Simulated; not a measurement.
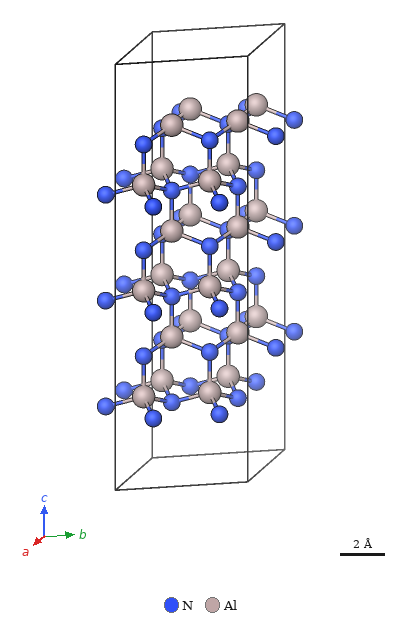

The structure as given in the input (ball-and-stick view of the 2 × 2 repeat of the cell, with the vacuum cut short, seen slightly off an axis; bonded neighbours outside the cell are drawn too). Near neighbours in the crystal (not all of them lie inside the picture): N has 3 Al at 1.89 Å; Al has 4 N at 1.89 to 1.90 Å; N has 4 Al at 1.89 to 1.90 Å; Al has 3 N at 1.89 Å.

## Single-point calculation of AlN

System: AlN (slab, 12 atoms in the cell).
Method: DFT PBEsol, scalar-relativistic, plane waves, PAW, no spin polarisation.

The structure derives from an entry of the Crystallography Open Database. It belongs to a series of runs on one base structure; here: k mesh: [1, 1, 1]. Figures and captions count atoms from 1; the log counts them from 0 in places.

What the program printed
```
Engine: dft, x86_64-unknown-linux-gnu
Pseudopotentials: kind: paw
Pseudopotential: N, paw, valence charge 5, recommended cutoff 420 eV (normal), N.paw
Pseudopotential: Al, paw, valence charge 3, recommended cutoff 420 eV (normal), Al.paw
Functional definition: PBEsol
  exchange = pbesol_x
  correlation = pbesol_c
Crystal: 12 atoms, lattice volume = 235.485 Å³
Basis set: ecut = 420 eV, 4545 PW (Γ), exchange–correlation on 48×48×384 points (8 copies of the dense FFT grid, shifted against one another)
Bands: 36, of which v1, the nominal top of the filled ones, is band 24 counted from 1 (23 counted from 0)
Symmetry: 6 space group operations
Space group: P3m1 (ITA 156), of the structure as read, at distance tolerance 6.2e-5 Å
k-points: 1
Non-local potential: N, projectors of the file, l = 0: 2, l = 1: 2, l = 2: 1
Non-local potential: Al, projectors of the file, l = 0: 2, l = 1: 2, l = 2: 1
PAW form: soft (Blöchl's): semilocal exchange-correlation on the pseudo side does not see the compensation charge
PAW frozen core: N, regenerated for the run's functional, and the local potential with it (the file was generated under x = pbe(κ = 0.804, μ = 0.2195149727645171), c = pbe(β = 0.06672455060314922))
PAW frozen core: Al, regenerated for the run's functional, and the local potential with it (the file was generated under x = pbe(κ = 0.804, μ = 0.2195149727645171), c = pbe(β = 0.06672455060314922))
PAW one-centre angular grid: N, 110 points (default); XC on 64 Gauss nodes
PAW one-centre angular grid: Al, 110 points (default); XC on 64 Gauss nodes
Initial density: superposition of atomic densities (neutral atoms: chi_scale 0, normalization atom), corrected by the library's trained network
Initial wavefunctions: pseudopotential atomic-orbital guess
Functional: x = pbesol(κ = 0.804, μ = 0.12345679012345678), c = pbesol(β = 0.046)
SCF iter   1: F=—  HF=-5403.570899 eV  |F-HF|=—  |Δ(HF+E_count)|=         —  Δρ=7.57e-2  dr2=1.28e2  ethr=1.77e-3  p=0.127 e·Å  D=9.79e-2 V/Å  ΔV_dip=-2.74 eV  dr2_dipole=1.27e2  V_vac-E_F(+/−)=4.47/7.22 eV  ⟨swp⟩=8.0  Hψ=210  notcnv=0  defer=2
efield: sawtooth ramp at fractional position 0.9800 (placed from the atoms, in the widest stretch of the axis that holds none; the zero of the levels goes with the place), width 0.0400; the density the first Hamiltonian is built on has a dipole p = 0.127 e·Å; the dipole correction subtracts the counter field D = 9.79e-2 V/Å, which shifts the + side's vacuum level by -2.74 eV against the − side's; the planar-averaged density in the ramp window peaks in size at 7.1e-5 e/Å³
preconditioner: auto → LDOS  [metal: Δε(μ)=0.000 eV  Ē_g=11.134 eV  σ=0.050 eV  W_gap=0.00  n_scr=18 (ndim 8)  ℏωp=16.8 eV  f_vac=0.402  D(μ)=45.14/eV (n_scr^D=778)  β→1.0]
SCF iter   2: F=—  HF=-9940.167730 eV  |F-HF|=—  |Δ(HF+E_count)|=    4.54e3  Δρ=5.19e-1  dr2=3.46e4  ethr=1.77e-3  p=-15.014 e·Å  D=-1.15e1 V/Å  ΔV_dip=323.58 eV  dr2_dipole=3.39e4  V_vac-E_F(+/−)=311.54/-11.82 eV  ⟨swp⟩=42.0  Hψ=1271  notcnv=1  defer=10  recentre
preconditioner: auto → Resta (q_TF=auto, 2.093 Å⁻¹)  ε∞=1.4  [insulator: Δε(μ)=1.774 eV  Ē_g=22.345 eV  σ=0.050 eV  W_gap=1.00  n_scr=18 (ndim 8)  ℏωp=13.7 eV  f_vac=0.305  D(μ)=0.00/eV (n_scr^D=0)  ε∞_Penn≈1.4  vacuum switching on, ρ_ref=3.6e-2 e/Å³  β→0.5]
SCF iter   3: F=—  HF=-5416.604668 eV  |F-HF|=—  |Δ(HF+E_count)|=    4.52e3  Δρ=1.52e-1  dr2=9.82e2  ethr=1.77e-3  p=-0.350 e·Å  D=-2.69e-1 V/Å  ΔV_dip=7.53 eV  dr2_dipole=5.11e2  V_vac-E_F(+/−)=13.72/6.22 eV  ⟨swp⟩=22.0  Hψ=644  notcnv=0  defer=7
SCF iter   4: F=—  HF=-5408.807893 eV  |F-HF|=—  |Δ(HF+E_count)|=    7.80e0  Δρ=6.53e-2  dr2=4.88e1  ethr=1.77e-3  p=-0.350 e·Å  D=-2.69e-1 V/Å  ΔV_dip=7.55 eV  dr2_dipole=4.64e1  V_vac-E_F(+/−)=12.19/4.64 eV  ⟨swp⟩=12.0  Hψ=163  notcnv=0  defer=6
SCF iter   5: F=—  HF=-5404.552434 eV  |F-HF|=—  |Δ(HF+E_count)|=    4.26e0  Δρ=5.45e-2  dr2=3.64e1  ethr=1.77e-3  p=-0.124 e·Å  D=-9.54e-2 V/Å  ΔV_dip=2.67 eV  dr2_dipole=3.53e1  V_vac-E_F(+/−)=8.55/5.87 eV  ⟨swp⟩=9.0  Hψ=97  notcnv=0  defer=7
SCF iter   6: F=—  HF=-5402.557991 eV  |F-HF|=—  |Δ(HF+E_count)|=    1.99e0  Δρ=6.29e-2  dr2=1.27e2  ethr=1.77e-3  p=0.076 e·Å  D=5.82e-2 V/Å  ΔV_dip=-1.63 eV  dr2_dipole=1.27e2  V_vac-E_F(+/−)=4.53/6.17 eV  ⟨swp⟩=17.0  Hψ=278  notcnv=0  defer=3  recentre
SCF iter   7: F=—  HF=-5401.590573 eV  |F-HF|=—  |Δ(HF+E_count)|=   9.67e-1  Δρ=2.92e-2  dr2=2.41e1  ethr=1.77e-3  p=-0.002 e·Å  D=-1.38e-3 V/Å  ΔV_dip=0.04 eV  dr2_dipole=2.48e1  V_vac-E_F(+/−)=6.19/6.16 eV  ⟨swp⟩=11.0  Hψ=92  notcnv=0  defer=3
SCF iter   8: F=—  HF=-5402.900775 eV  |F-HF|=—  |Δ(HF+E_count)|=    1.31e0  Δρ=5.48e-2  dr2=1.28e2  ethr=1.77e-3  p=0.056 e·Å  D=4.27e-2 V/Å  ΔV_dip=-1.20 eV  dr2_dipole=1.26e2  V_vac-E_F(+/−)=4.32/5.54 eV  ⟨swp⟩=6.0  Hψ=116  notcnv=0  defer=5  recentre
SCF iter   9: F=—  HF=-5401.660890 eV  |F-HF|=—  |Δ(HF+E_count)|=    1.24e0  Δρ=2.29e-2  dr2=2.40e1  ethr=1.77e-3  p=-0.002 e·Å  D=-1.49e-3 V/Å  ΔV_dip=0.04 eV  dr2_dipole=2.54e1  V_vac-E_F(+/−)=6.67/6.64 eV  ⟨swp⟩=10.0  Hψ=78  notcnv=0  defer=4
SCF iter  10: F=—  HF=-5401.740023 eV  |F-HF|=—  |Δ(HF+E_count)|=   7.91e-2  Δρ=4.95e-2  dr2=1.20e2  ethr=1.77e-3  p=0.101 e·Å  D=7.75e-2 V/Å  ΔV_dip=-2.17 eV  dr2_dipole=1.22e2  V_vac-E_F(+/−)=5.44/7.62 eV  ⟨swp⟩=9.0  Hψ=131  notcnv=0  defer=3  recentre
SCF iter  11: F=—  HF=-5401.138021 eV  |F-HF|=—  |Δ(HF+E_count)|=   6.02e-1  Δρ=2.10e-2  dr2=1.66e1  ethr=1.77e-3  p=0.075 e·Å  D=5.77e-2 V/Å  ΔV_dip=-1.62 eV  dr2_dipole=1.67e1  V_vac-E_F(+/−)=6.15/7.77 eV  ⟨swp⟩=5.0  Hψ=50  notcnv=0  defer=3
SCF iter  12: F=—  HF=-5401.749625 eV  |F-HF|=—  |Δ(HF+E_count)|=   6.12e-1  Δρ=5.22e-2  dr2=1.23e2  ethr=1.77e-3  p=0.103 e·Å  D=7.89e-2 V/Å  ΔV_dip=-2.21 eV  dr2_dipole=1.23e2  V_vac-E_F(+/−)=5.62/7.84 eV  ⟨swp⟩=7.0  Hψ=45  notcnv=0  defer=3  recentre
SCF iter  13: F=—  HF=-5401.126150 eV  |F-HF|=—  |Δ(HF+E_count)|=   6.23e-1  Δρ=2.09e-2  dr2=1.88e1  ethr=1.77e-3  p=0.081 e·Å  D=6.19e-2 V/Å  ΔV_dip=-1.74 eV  dr2_dipole=1.94e1  V_vac-E_F(+/−)=6.16/7.91 eV  ⟨swp⟩=4.0  Hψ=49  notcnv=0  defer=4
SCF iter  14: F=—  HF=-5401.557802 eV  |F-HF|=—  |Δ(HF+E_count)|=   4.32e-1  Δρ=5.14e-2  dr2=1.21e2  ethr=1.77e-3  p=0.107 e·Å  D=8.24e-2 V/Å  ΔV_dip=-2.31 eV  dr2_dipole=1.23e2  V_vac-E_F(+/−)=5.58/7.90 eV  ⟨swp⟩=4.0  Hψ=38  notcnv=0  defer=3  recentre
SCF iter  15: F=—  HF=-5401.538960 eV  |F-HF|=—  |Δ(HF+E_count)|=   1.88e-2  Δρ=5.15e-2  dr2=1.21e2  ethr=1.77e-3  p=0.106 e·Å  D=8.16e-2 V/Å  ΔV_dip=-2.29 eV  dr2_dipole=1.23e2  V_vac-E_F(+/−)=5.58/7.88 eV  ⟨swp⟩=1.0  Hψ=44  notcnv=0  defer=3
SCF iter  16: F=—  HF=-5401.151023 eV  |F-HF|=—  |Δ(HF+E_count)|=   3.88e-1  Δρ=2.12e-2  dr2=2.04e1  ethr=1.77e-3  p=0.102 e·Å  D=7.82e-2 V/Å  ΔV_dip=-2.19 eV  dr2_dipole=2.08e1  V_vac-E_F(+/−)=6.05/8.24 eV  ⟨swp⟩=1.0  Hψ=33  notcnv=0  defer=3
SCF iter  17: F=—  HF=-5401.075989 eV  |F-HF|=—  |Δ(HF+E_count)|=   7.50e-2  Δρ=1.32e-2  dr2=7.15e0  ethr=1.77e-3  p=0.109 e·Å  D=8.39e-2 V/Å  ΔV_dip=-2.35 eV  dr2_dipole=7.23e0  V_vac-E_F(+/−)=5.94/8.29 eV  ⟨swp⟩=1.0  Hψ=44  notcnv=0  defer=3
SCF iter  18: F=—  HF=-5401.081363 eV  |F-HF|=—  |Δ(HF+E_count)|=   5.37e-3  Δρ=2.10e-2  dr2=2.16e1  ethr=1.77e-3  p=0.113 e·Å  D=8.64e-2 V/Å  ΔV_dip=-2.42 eV  dr2_dipole=2.19e1  V_vac-E_F(+/−)=5.87/8.30 eV  ⟨swp⟩=1.0  Hψ=33  notcnv=0  defer=3  recentre
SCF iter  19: F=—  HF=-5401.076634 eV  |F-HF|=—  |Δ(HF+E_count)|=   4.73e-3  Δρ=1.72e-2  dr2=1.45e1  ethr=1.77e-3  p=0.113 e·Å  D=8.68e-2 V/Å  ΔV_dip=-2.44 eV  dr2_dipole=1.47e1  V_vac-E_F(+/−)=5.88/8.31 eV  ⟨swp⟩=1.0  Hψ=33  notcnv=0  defer=3
SCF iter  20: F=—  HF=-5401.067180 eV  |F-HF|=—  |Δ(HF+E_count)|=   9.45e-3  Δρ=3.21e-3  dr2=3.76e-1  ethr=1.77e-3  p=0.112 e·Å  D=8.64e-2 V/Å  ΔV_dip=-2.42 eV  dr2_dipole=3.74e-1  V_vac-E_F(+/−)=5.91/8.33 eV  ⟨swp⟩=2.0  Hψ=34  notcnv=0  defer=3
SCF iter  21: F=—  HF=-5401.067159 eV  |F-HF|=—  |Δ(HF+E_count)|=   2.10e-5  Δρ=3.00e-3  dr2=4.53e-1  ethr=7.83e-4  p=0.113 e·Å  D=8.71e-2 V/Å  ΔV_dip=-2.44 eV  dr2_dipole=4.67e-1  V_vac-E_F(+/−)=5.90/8.34 eV  ⟨swp⟩=2.0  Hψ=36  notcnv=0  defer=3
SCF iter  22: F=—  HF=-5401.067007 eV  |F-HF|=—  |Δ(HF+E_count)|=   1.53e-4  Δρ=2.38e-3  dr2=2.27e-1  ethr=7.83e-4  p=0.113 e·Å  D=8.68e-2 V/Å  ΔV_dip=-2.43 eV  dr2_dipole=2.26e-1  V_vac-E_F(+/−)=5.91/8.34 eV  ⟨swp⟩=4.0  Hψ=36  notcnv=0  defer=3
SCF iter  23: F=—  HF=-5401.069003 eV  |F-HF|=—  |Δ(HF+E_count)|=   2.00e-3  Δρ=7.34e-3  dr2=2.39e0  ethr=4.74e-4  p=0.112 e·Å  D=8.61e-2 V/Å  ΔV_dip=-2.41 eV  dr2_dipole=2.41e0  V_vac-E_F(+/−)=5.91/8.33 eV  ⟨swp⟩=2.0  Hψ=34  notcnv=0  defer=3  recentre
SCF iter  24: F=—  HF=-5401.067638 eV  |F-HF|=—  |Δ(HF+E_count)|=   1.37e-3  Δρ=4.76e-3  dr2=9.87e-1  ethr=4.74e-4  p=0.112 e·Å  D=8.59e-2 V/Å  ΔV_dip=-2.41 eV  dr2_dipole=9.98e-1  V_vac-E_F(+/−)=5.91/8.32 eV  ⟨swp⟩=1.0  Hψ=33  notcnv=0  defer=3
SCF iter  25: F=—  HF=-5401.066747 eV  |F-HF|=—  |Δ(HF+E_count)|=   8.91e-4  Δρ=4.98e-4  dr2=8.80e-3  ethr=4.74e-4  p=0.112 e·Å  D=8.62e-2 V/Å  ΔV_dip=-2.42 eV  dr2_dipole=8.68e-3  V_vac-E_F(+/−)=5.89/8.31 eV  ⟨swp⟩=2.0  Hψ=45  notcnv=0  defer=3
SCF iter  26: F=—  HF=-5401.066733 eV  |F-HF|=—  |Δ(HF+E_count)|=   1.39e-5  Δρ=2.15e-4  dr2=2.14e-4  ethr=1.83e-5  p=0.112 e·Å  D=8.63e-2 V/Å  ΔV_dip=-2.42 eV  dr2_dipole=1.09e-4  V_vac-E_F(+/−)=5.89/8.31 eV  ⟨swp⟩=1.0  Hψ=33  notcnv=0  defer=3
SCF iter  27: F=—  HF=-5401.066734 eV  |F-HF|=—  |Δ(HF+E_count)|=   4.90e-7  Δρ=4.68e-4  dr2=9.96e-3  ethr=4.45e-7  p=0.112 e·Å  D=8.61e-2 V/Å  ΔV_dip=-2.41 eV  dr2_dipole=9.75e-3  V_vac-E_F(+/−)=5.89/8.31 eV  ⟨swp⟩=1.0  Hψ=33  notcnv=0  defer=3
SCF iter  28: F=—  HF=-5401.066729 eV  |F-HF|=—  |Δ(HF+E_count)|=   5.18e-6  Δρ=1.90e-4  dr2=1.95e-3  ethr=4.45e-7  p=0.112 e·Å  D=8.57e-2 V/Å  ΔV_dip=-2.40 eV  dr2_dipole=1.92e-3  V_vac-E_F(+/−)=5.89/8.30 eV  ⟨swp⟩=1.0  Hψ=33  notcnv=0  defer=3
SCF iter  29: F=—  HF=-5401.066738 eV  |F-HF|=—  |Δ(HF+E_count)|=   9.23e-6  Δρ=1.02e-4  dr2=3.69e-4  ethr=4.45e-7  p=0.111 e·Å  D=8.54e-2 V/Å  ΔV_dip=-2.39 eV  dr2_dipole=3.76e-4  V_vac-E_F(+/−)=5.90/8.29 eV  ⟨swp⟩=4.0  Hψ=36  notcnv=0  defer=3
SCF iter  30: F=—  HF=-5401.066750 eV  |F-HF|=—  |Δ(HF+E_count)|=   1.18e-5  Δρ=7.08e-4  dr2=2.32e-2  ethr=4.45e-7  p=0.111 e·Å  D=8.52e-2 V/Å  ΔV_dip=-2.39 eV  dr2_dipole=2.36e-2  V_vac-E_F(+/−)=5.90/8.29 eV  ⟨swp⟩=2.0  Hψ=34  notcnv=0  defer=3  recentre
SCF iter  31: F=—  HF=-5401.066736 eV  |F-HF|=—  |Δ(HF+E_count)|=   1.35e-5  Δρ=1.10e-4  dr2=5.71e-4  ethr=4.45e-7  p=0.111 e·Å  D=8.53e-2 V/Å  ΔV_dip=-2.39 eV  dr2_dipole=5.82e-4  V_vac-E_F(+/−)=5.90/8.29 eV  ⟨swp⟩=3.0  Hψ=35  notcnv=0  defer=3
SCF iter  32: F=—  HF=-5401.066739 eV  |F-HF|=—  |Δ(HF+E_count)|=   2.78e-6  Δρ=1.90e-5  dr2=1.53e-5  ethr=4.45e-7  p=0.111 e·Å  D=8.52e-2 V/Å  ΔV_dip=-2.39 eV  dr2_dipole=1.52e-5  V_vac-E_F(+/−)=5.90/8.29 eV  ⟨swp⟩=1.0  Hψ=33  notcnv=0  defer=3
SCF iter  33: F=—  HF=-5401.066731 eV  |F-HF|=—  |Δ(HF+E_count)|=   8.19e-6  Δρ=1.94e-5  dr2=1.74e-5  ethr=3.18e-8  p=0.111 e·Å  D=8.52e-2 V/Å  ΔV_dip=-2.39 eV  dr2_dipole=1.71e-5  V_vac-E_F(+/−)=5.90/8.29 eV  ⟨swp⟩=1.0  Hψ=36  notcnv=0  defer=3
SCF iter  34: F=—  HF=-5401.066731 eV  |F-HF|=—  |Δ(HF+E_count)|=   7.37e-7  Δρ=1.26e-4  dr2=6.63e-4  ethr=3.18e-8  p=0.111 e·Å  D=8.53e-2 V/Å  ΔV_dip=-2.39 eV  dr2_dipole=6.70e-4  V_vac-E_F(+/−)=5.90/8.29 eV  ⟨swp⟩=2.0  Hψ=34  notcnv=0  defer=3  recentre
SCF iter  35: F=-5401.066731 eV  HF=-5401.066731 eV  |F-HF|=5.05e-8  |Δ(HF+E_count)|=   4.93e-7  Δρ=3.90e-6  dr2=4.24e-8  ethr=2.08e-10  p=0.111 e·Å  D=8.53e-2 V/Å  ΔV_dip=-2.39 eV  dr2_dipole=2.29e-9  V_vac-E_F(+/−)=5.90/8.29 eV  ⟨swp⟩=38.0  Hψ=503  notcnv=0
SCF 1 converged in 35 iterations: F = -5401.066731 eV  dr2 = 4.24e-8
  greatest PAW one-centre occupation: 0.739 electrons in one spin orbital (limit 2), on the N atom at site 10 (counted from 0), in its partial waves of l = 1
```

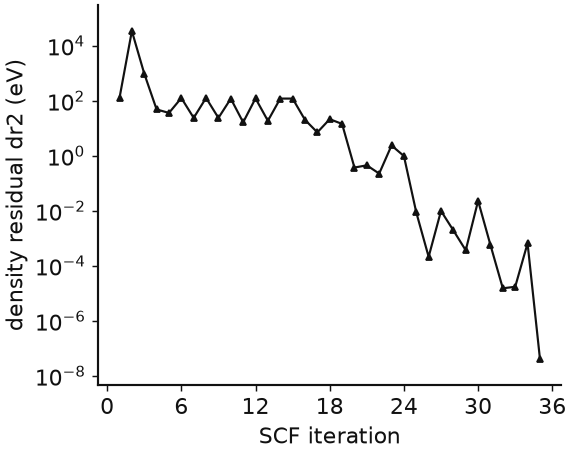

Convergence of the self-consistent field: density residual dr2 against the SCF iteration. The residual falls unevenly and jumps up by a factor of two or more 11 times on the way down.

```
SCF converged after 35 iterations
Free energy (F): -5401.066731 eV
Harris-Foulkes:  -5401.066731 eV  (|F-HF|=5.05e-8)
Internal energy: -5401.011084 eV  (E = F + TS)
E sigma→0 (E₀):  -5401.038907 eV
Entropy (-TS):   -0.055647 eV (-4.637 meV/atom)
Fermi energy:    1.724535 eV
Dipole field:    D = 0.085191 V/Å  (p = 0.110866 e·Å, saw-weighted, corrected)
Work function:   Φ+ = 5.8971 eV   Φ− = 8.2865 eV
Levels:          The Fermi level and band energies are counted from a zero that moves with the ramp; work functions are not
--- Per-component energies (eV) ---
  E_band       = -196.584531
  E_kinetic    = 1014.924722
  E_local      = -27005.538889  (includes V_loc(G=0)·N_el)
  E_nonlocal   = 315.542878
  E_hartree    = 13131.441306
  E_xc         = -603.280652
  E_vxc        = -643.668056  (∫ρ·V_xc dr)
  E_paw        = -3466.719455  (= ΣΔE_a)
  E_vpaw       = -141.056486  (= ΣTr[D̂ρ^β])
  E_aug_tail   = 0.000633  (compensation charges beyond the density's cutoff)
  E_efield     = 0.004722  (sawtooth field / dipole correction)
  E_vefield    = 0.310064  (∫n·V_field dr)
  E_ewald      = 11212.330223
  E_core_change = 0.283427  (= ΣΔE_core)
  E_smearing   = -0.055647  (= −TS)
  E_closure    = -0.000000  (closes the sum)
  Σ components = -5401.066731   (vs F -5401.066731, Δ=0.00e0)
--- Forces (eV/Å), atoms counted from 1 ---
  atom   1  N     -0.00000000    -0.00000000     2.48166303
  atom   2  Al     0.00000000    -0.00000000    -3.85412118
  atom   3  N     -0.00000000     0.00000000     2.86768692
  atom   4  Al     0.00000000    -0.00000000    -2.90632046
  atom   5  N     -0.00000000    -0.00000000     2.80535824
  atom   6  Al     0.00000000    -0.00000000    -2.77802502
  atom   7  N     -0.00000000    -0.00000000     2.72632383
  atom   8  Al     0.00000000     0.00000000    -2.73526994
  atom   9  N     -0.00000000    -0.00000000     2.61933019
  atom  10  Al     0.00000000    -0.00000000    -2.67620239
  atom  11  N     -0.00000000    -0.00000000     2.18975308
  atom  12  Al     0.00000000     0.00000000    -0.74016801
  max |Σ_I F_I| component: 8.29e-6 eV/Å
--- Stress (GPa, compression-positive) ---
        5.244755       0.000000      -0.000000
        0.000000       5.244755      -0.000000
       -0.000000      -0.000000       5.600398
  P = ⅓ Tr σ = 5.3633 GPa (53.633 kbar)
--- Band table (eV) ---
  k-point 0: bands = ["-15.4283", "-14.7030", "-14.0999", "-13.5425", "-12.8182", "-11.4645", "-6.4209", "-5.1408", "-3.8185", "-2.3786", "-1.0436", "-1.0436", "-0.8685", "-0.6893", "-0.6893", "-0.3369", "-0.3369", "0.1879", "0.1879", "0.7767", "0.7767", "1.2123", "1.6866", "1.6866", "1.7448", "4.4728", "5.5138", "5.8168", "6.2344", "6.8993", "7.4186", "8.0893", "9.0847", "9.5264", "9.7315", "9.9660"]
```

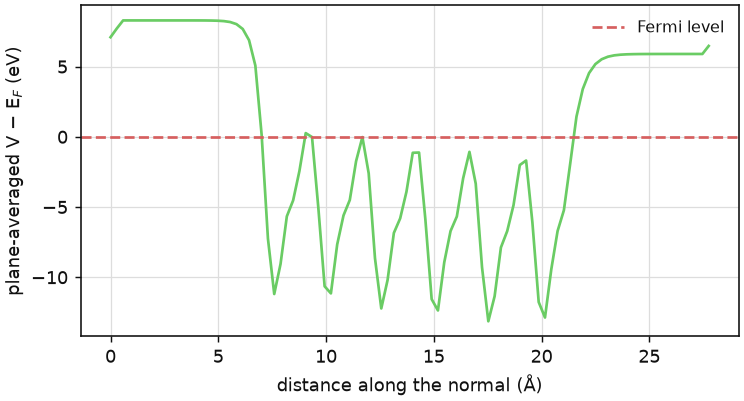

Plane average of the electrostatic potential energy of an electron across the cell, from the Fermi level. The vacuum level lies 5.90 eV above the Fermi level on the upper side and 8.29 eV on the lower.

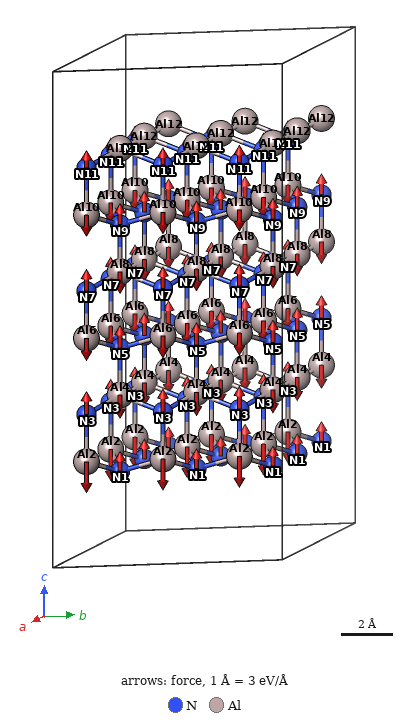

Forces on the atoms as red arrows (ball-and-stick view of the 3 × 3 repeat of the cell, with the vacuum cut short, seen slightly off an axis; atoms are numbered from 1 in the order of the input). The largest act on Al2 (3.85 eV/Å); Al4 (2.91 eV/Å); N3 (2.87 eV/Å); N5 (2.81 eV/Å), among others. 

This output came from the following input.

Input file
```yaml
crystal:
  lattice:
    - [3.1136926466, 0.0, 0.0]
    - [-1.5568463233, 2.6965369316, 0.0]
    - [0.0, 0.0, 28.0466650089]
  atoms:
    - { symbol: "N", position: [0.3333333333, 0.6666666667, 0.2674114729] }
    - { symbol: Al, position: [0.6666666667, 0.3333333333, 0.2883809409] }
    - { symbol: "N", position: [0.6666666667, 0.3333333333, 0.3562529901] }
    - { symbol: Al, position: [0.3333333333, 0.6666666667, 0.3772224582] }
    - { symbol: "N", position: [0.3333333333, 0.6666666667, 0.4450945074] }
    - { symbol: Al, position: [0.6666666667, 0.3333333333, 0.4660639754] }
    - { symbol: "N", position: [0.6666666667, 0.3333333333, 0.5339360246] }
    - { symbol: Al, position: [0.3333333333, 0.6666666667, 0.5549054926] }
    - { symbol: "N", position: [0.3333333333, 0.6666666667, 0.6227775418] }
    - { symbol: Al, position: [0.6666666667, 0.3333333333, 0.6437470099] }
    - { symbol: "N", position: [0.6666666667, 0.3333333333, 0.7116190591] }
    - { symbol: Al, position: [0.3333333333, 0.6666666667, 0.7325885271] }
basis:
  ecutwfc: 420
kpoints:
  mp_grid: { grid: [1, 1, 1] }
hamiltonian:
  xc: pbesol
scf:
  occupations: { method: gaussian, width: 0.05 }
output:
  forces: true
  stress: true
  eigenvalues: true
efield:
  axis: 3
  dipole_correction: true
  ramp_width: 0.04
```

Launch command:
```bash
dft run input.yaml --threads 1 --pin off --max-ram 2560MiB --backend cpu --events-out ev --progress --plain --runs-dir out
```

Key numbers

- outcome: converged
- electrons treated: 48
- free energy: −5401.0667 eV
- vacuum level above the Fermi level, top face: 5.90 eV
- vacuum level above the Fermi level, bottom face: 8.29 eV
- Fermi energy: 1.725 eV
- gap on the k-point mesh: 0.06 eV
- work function (upper face): 5.90 eV
- largest force (length of the vector): 3.854 eV/Å
- hardware: 1 thread of Intel Xeon (Granite Rapids), 12 GiB of memory available, shared host
- wall time: 2.6 s
- peak memory: 0.41 GiB

Notes

The k-point mesh may be coarse for a cell of this size, so the results may not be converged.
